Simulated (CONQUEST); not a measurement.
## Density-of-states run of KNbO₃

- system: KNbO₃ (Pmm2, 5 atoms in the cell)
- method: Kohn-Sham DFT of a periodic cell, revPBE, PseudoDojo NC PBE, no spin polarisation (CONQUEST 1.3)

The structure derives from an entry of the Crystallography Open Database.

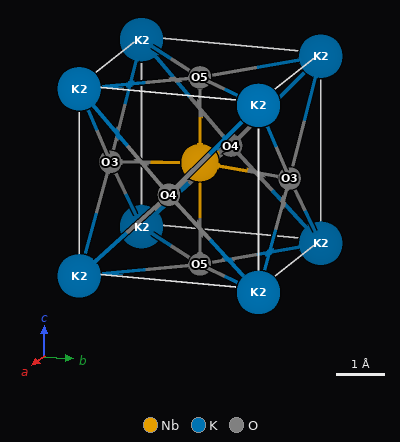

Fig. 1: The input geometry (ball-and-stick view of the cell of the calculation, seen slightly off an axis; atoms are numbered from 1 in the order of the input).

The input
```
IO.Title KNbO3
IO.Coordinates coords.dat
IO.FractionalAtomicCoords T
IO.Iprint 2
IO.Iprint_init 1
General.NumberOfSpecies 3
General.PseudopotentialType hamann
General.FunctionalType 102
General.DifferentFunctional T
AtomMove.TypeOfRun static
AtomMove.FullStress T
Grid.GridCutoff 200
DM.SolutionMethod diagon
Diag.MPMesh T
Diag.GammaCentred T
Diag.MPMeshX 7
Diag.MPMeshY 7
Diag.MPMeshZ 7
Diag.kT 0.00367493
minE.SCTolerance 1e-6
Diag.SmearingType 1
Diag.MPOrder 2
SC.MaxIters 100
IO.AtomChargeOutput T
SC.KerkerPreCondition T
SC.WaveDependentMetric T
IO.writeDOS T
IO.write_proj_DOS T
IO.DumpChargeDensity T
IO.DumpESPot T
%block ChemicalSpeciesLabel
1 92.910 Nb
2 39.100 K
3 16.000 O
%endblock
```

Hardware: 1 thread of AMD EPYC (Zen 5), 64 GiB of memory available, shared host.

Launched with:
```bash
Conquest, then PostProcessCQ with the Process lines added to Conquest_input
```

What the program printed
```
Simulation cell dimensions:     7.6009 a0 x     7.4946 a0 x     7.6856 a0

      Atomic coordinates (a0)
         Atom         X         Y         Z  Species
            1    3.8005    3.7473    3.8428        1
            2    0.0000    0.0000    7.5473        2
            3    3.8005    0.0000    3.5354        3
            4    0.0000    3.7473    3.5354        3
            5    3.8005    3.7473    7.3475        3

         Monkhorst-Pack mesh:   7 x   7 x   7 gamma-centred
        This calculation includes non-local pseudopotentials,
         with a maximum core radius of     11.52907648

    Job title: KNbO3
    Job to be run: static calculation

    Ground state search:
      Support functions represented with PAO basis
      1:1 PAO to SF mapping
      Non-spin-polarised electrons
      Solving for the K matrix using diagonalisation
      Using order  2 Methfessel-Paxton smearing

    Integration grid size:     60 x   48 x   60

    Integration grid spacing:  0.127 a0 x 0.156 a0 x 0.128 a0

    Number of species:  3
    --------------------------------------------------------
    |   #  mass (au)  Charge (e)  SF Rad (a0)  NSF  Label  |
    --------------------------------------------------------
    |   1     92.910      13.000        8.588   16  Nb     |
    |   2     39.100       9.000       11.710    6  K      |
    |   3     16.000       6.000        5.153    8  O      |
    --------------------------------------------------------
          SCF tolerance:                 0.00000100
          SCF iterations:               100

    The functional used will be GGA revPBE98

           radial cut-off to be used is taken to be max PAO cut-off radius for this species:    8.306981

           greatest ang. mom. for making density from PAOs:  2

           radial cut-off to be used is taken to be max PAO cut-off radius for this species:   11.529076

           greatest ang. mom. for making density from PAOs:  1

           radial cut-off to be used is taken to be max PAO cut-off radius for this species:    4.914330

           greatest ang. mom. for making density from PAOs:  1
    Minimum blocs/proc is     2700. Maximum blocs/proc is     2700
    set_atom_dens: In set_atomic_density, electrons :      40.000000000000
 matrix_size & matrix_size_padH =           46          46

    Screened ion int: energy:    -106.904131012128 Ha

    new_SC_potl: Starting.  Tolerance:  0.10000E-05

    PulayMixSC: Starting Pulay mixing, A_up =  0.500 A_dn =  0.500
    PulayMixSC: Spin non-polarised calculation.
    PulayMixSC: with Kerker preconditioning, q0 =  0.100
    PulayMixSC: with wave dependent metric, q1 =  0.100
          Harris-Foulkes Energy            :      -142.495275522044750 Ha
          GroundState Energy (kT --> 0)    :      -142.495271693206632 Ha
          Free Energy (E-TS)               :      -142.495270416927269 Ha
          DFT Total Energy                 :      -141.469306790778404 Ha
          Total number of electrons        :        39.999999999999019
    PulayMixSC: Pulay iteration     1 residual:              0.11347E-01
          Harris-Foulkes Energy            :      -142.196075430827420 Ha
          GroundState Energy (kT --> 0)    :      -142.196107684587901 Ha
          Free Energy (E-TS)               :      -142.196118435841385 Ha
          DFT Total Energy                 :      -141.980767300000139 Ha
          Total number of electrons        :        40.000007152374735
    PulayMixSC: Pulay iteration     2 residual:              0.67415E-02
          Harris-Foulkes Energy            :      -142.150997324301812 Ha
          GroundState Energy (kT --> 0)    :      -142.150986428618637 Ha
          Free Energy (E-TS)               :      -142.150982796724264 Ha
          DFT Total Energy                 :      -142.138484853756125 Ha
          Total number of electrons        :        40.000009612533148
    PulayMixSC: Pulay iteration     3 residual:              0.14995E-02
          Harris-Foulkes Energy            :      -142.156912888128829 Ha
          GroundState Energy (kT --> 0)    :      -142.156904315450873 Ha
          Free Energy (E-TS)               :      -142.156901457891564 Ha
          DFT Total Energy                 :      -142.111014049044343 Ha
          Total number of electrons        :        40.000013645724827
    PulayMixSC: Pulay iteration     4 residual:              0.22518E-02
          Harris-Foulkes Energy            :      -142.147334179816113 Ha
          GroundState Energy (kT --> 0)    :      -142.147322375879099 Ha
          Free Energy (E-TS)               :      -142.147318441233438 Ha
          DFT Total Energy                 :      -142.145799618294433 Ha
          Total number of electrons        :        40.000013516793821
    PulayMixSC: Pulay iteration     5 residual:              0.37968E-03
          Harris-Foulkes Energy            :      -142.146959619951872 Ha
          GroundState Energy (kT --> 0)    :      -142.146949022989787 Ha
          Free Energy (E-TS)               :      -142.146945490669111 Ha
          DFT Total Energy                 :      -142.146856204301514 Ha
          Total number of electrons        :        40.000013796343346
    PulayMixSC: Pulay iteration     6 residual:              0.98968E-04
          Harris-Foulkes Energy            :      -142.146928643158333 Ha
          GroundState Energy (kT --> 0)    :      -142.146917929522914 Ha
          Free Energy (E-TS)               :      -142.146914358311108 Ha
          DFT Total Energy                 :      -142.146924972796285 Ha
          Total number of electrons        :        40.000015558923764
    PulayMixSC: Pulay iteration     7 residual:              0.22937E-04
          Harris-Foulkes Energy            :      -142.146927382147055 Ha
          GroundState Energy (kT --> 0)    :      -142.146916515268401 Ha
          Free Energy (E-TS)               :      -142.146912892975507 Ha
          DFT Total Energy                 :      -142.146927304357945 Ha
          Total number of electrons        :        40.000015200049553
    PulayMixSC: Pulay iteration     8 residual:              0.73386E-05
          Harris-Foulkes Energy            :      -142.146928076537506 Ha
          GroundState Energy (kT --> 0)    :      -142.146917182048071 Ha
          Free Energy (E-TS)               :      -142.146913550551574 Ha
          DFT Total Energy                 :      -142.146928028000929 Ha
          Total number of electrons        :        40.000013770515871
    PulayMixSC: Pulay iteration     9 residual:              0.43888E-05
          Harris-Foulkes Energy            :      -142.146928009726651 Ha
          GroundState Energy (kT --> 0)    :      -142.146917132580455 Ha
          Free Energy (E-TS)               :      -142.146913506865076 Ha
          DFT Total Energy                 :      -142.146927991786498 Ha
          Total number of electrons        :        40.000014059201526
    PulayMixSC: Pulay iteration    10 residual:              0.22410E-05
          Harris-Foulkes Energy            :      -142.146927722143488 Ha
          GroundState Energy (kT --> 0)    :      -142.146916826991003 Ha
          Free Energy (E-TS)               :      -142.146913195273527 Ha
          DFT Total Energy                 :      -142.146927721685586 Ha
          Total number of electrons        :        40.000014397326595
    PulayMixSC: Pulay iteration    11 residual:              0.57498E-06
    PulayMixSC: Reached SCF tolerance of  0.57498E-06 after     11 iterations
      | Number of electrons      =        40.000014
      |* band energy as 2Tr[K.H] =       -33.000394682089436 Ha
      |  screened ion-ion energy =      -106.904131012127976 Ha
      |  Ha correction           =        -0.000237860681167 Ha
      |  XC correction           =        -2.242160962555054 Ha
      | GS Energy with kT -> 0   =      -142.146916826991003 Ha
      | Free Energy as E-TS      =      -142.146913195273527 Ha
      |* Harris-Foulkes energy   =      -142.146927722143488 Ha
      |* DFT total energy        =      -142.146927721685586 Ha
      |  estimated accuracy      =        -0.000000000457902 Ha
    get_E_and_F: Change in energy during last step of electronic optimisation:  0.28758E-06

    BIBLIOGRAPHY: Please consider citing the following references in the conquest.bib file

    CONQUEST:         Bowler2002pt, Miyazaki2004, Nakata2020
    Basis:            Bowler2019
    DM:               Bowler:2006xr
    Pseudopotentials: Hamann2013, Bowler2019
    XC functional:    Zhang1998

    Warnings written to file Conquest_warnings; please check
```

File coords.dat
```
    7.6009471253     0.0000000000     0.0000000000
    0.0000000000     7.4945895596     0.0000000000
    0.0000000000     0.0000000000     7.6856181941
5
  0.5000000000   0.5000000000   0.5000000000 1 T T T
  0.0000000000   0.0000000000   0.9820000000 2 T T T
  0.5000000000   0.0000000000   0.4600000000 3 T T T
  0.0000000000   0.5000000000   0.4600000000 3 T T T
  0.5000000000   0.5000000000   0.9560000000 3 T T T
```

File PostProcessCQ.log
```
CONQUEST charge density conversion and STM image simulation

D. R. Bowler (UCL) and A. Nakata (NIMS)

  Creating projected density of states (pDOS); also generating DOS

  Calculating density of states (DOS)
    Reading k-points from eigenvalues file, not setting from input file
    Fermi level:     -0.30066 Ha   (=    -8.181 eV)
  Reading bands between   -0.100E+13Ha and    0.100E+13Ha
  Bands     1 to    46 were written out by CONQUEST
  DOS lower limit set by user:     -0.75070 Ha
  DOS upper limit set by user:      0.04930 Ha
  Sigma set by user:     0.002000 Ha
  Dividing DOS into   301 bins of width     0.002720 Ha
 iDOS_low is    8.0000000135998643
  DOS between      -0.759 Ha and Ef integrates to       24.000 electrons
  DOS between      -0.759 Ha and       0.057 Ha integrates to       34.274 electrons

  Calculating projected density of states (DOS)
    Resolving in l
    Producing pDOS for all atoms in cell
  Opening block file: hilbert_make_blk.dat
  Original run on        1 processors
  Results of integrating pDOS between      -0.759 and       0.057 Ha (electrons per atom).
       Atom       Total        l=0        l=1        l=2
          1       2.977      0.172      0.064      2.741
          2       6.072      0.136      5.935      0.000
          3       4.994      0.035      4.959      0.000
          4       5.011      0.036      4.975      0.000
          5       4.946      0.046      4.900      0.000
  Integrated pDOS:      24.000 electrons
```

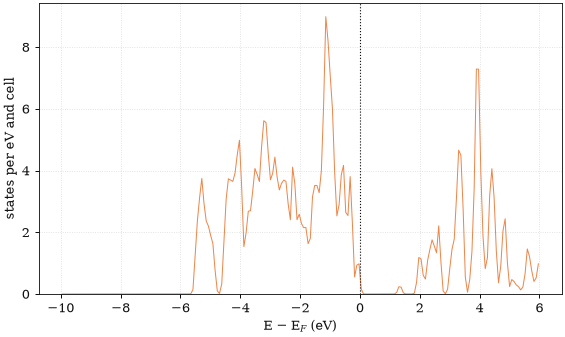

Fig. 2: Density of states from the levels on the mesh of the run, whose fine structure reflects that mesh, with energies from the Fermi level of the run. At the top of the window the curve may fall because the computed bands end.

Results in brief

| quantity | value |
| --- | --- |
| outcome | converged |
| space group (tolerance 0.01 Å) | Pmm2 (25) |
| electrons treated | 40 |
| free energy | −3868.0146 eV |
| Fermi energy of the self-consistent step | −8.181 eV |
| gap on the k-point mesh | 1.37 eV |
| wall time | 1.8 min |
| peak memory | 1.1 GiB |

Notes

Settings chosen away from the usual ones: SC.KerkerPreCondition set to T; SC.WaveDependentMetric set to T. Further notes kept with the run: read_and_write: Functional in input file differs to pseudopotential but proceeding: 102 101. Points of doubt noted for this run: potential of other functional; small atomic basis.
